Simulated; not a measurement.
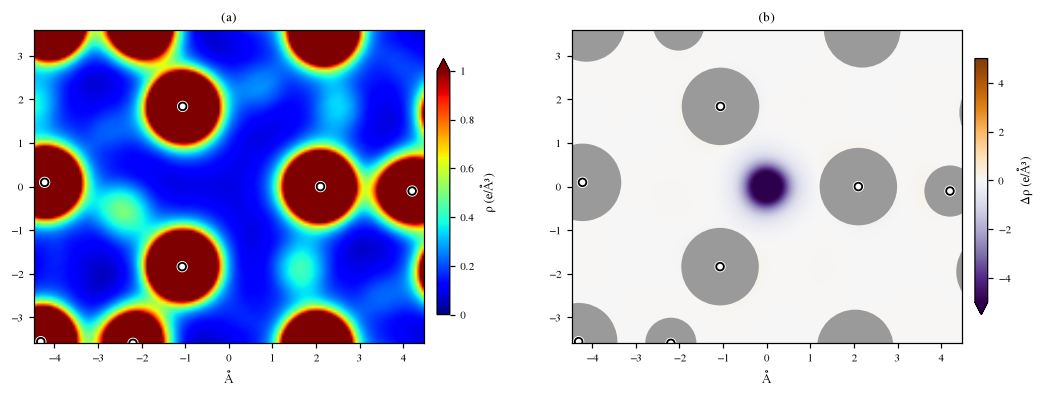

A point defect in SnO2, in a 48-site supercell (relaxed): (a) valence pseudo-density and (b) its difference from the perfect crystal, on a plane through the defect site (centre) and two of its neighbours; periodic copies of the defect may show near the edges. Circles mark nuclei; grey discs cover the cores in (b).

Host space group Pa-3; k mesh 2×2×2, Gaussian smearing of 0.05 eV; spin-polarised. The host cell comes from a database of computed structures, not from a measurement. Periodic copies of the defect are only 9.0 Å apart, so its states may overlap. The defect started at one place with small seeded moments; other sites and spin states weren't tried.

Computed with DFT PBE, scalar-relativistic, plane waves, PAW.

> Which defect is it: interstitial H, interstitial Li or an oxygen vacancy?

An oxygen vacancy: the site holds no atom, and the density that its bonds or shells gave is missing. Counted by group (filled d shells left out), the cell holds 6 valence electrons fewer than the perfect one, and no moment.

Cost: 3 timed runs behind this (inputs of 47 to 48 atoms) needed 6.8 s to 2.7 min of wall time each, on 4 threads of Arm Neoverse V2. Launch command: `dft run input.yaml --threads 4 --pin off --max-ram 10240MiB --backend cpu --events-out ev --progress --plain --runs-dir out`. The machines were shared with other jobs. The program was a development build.
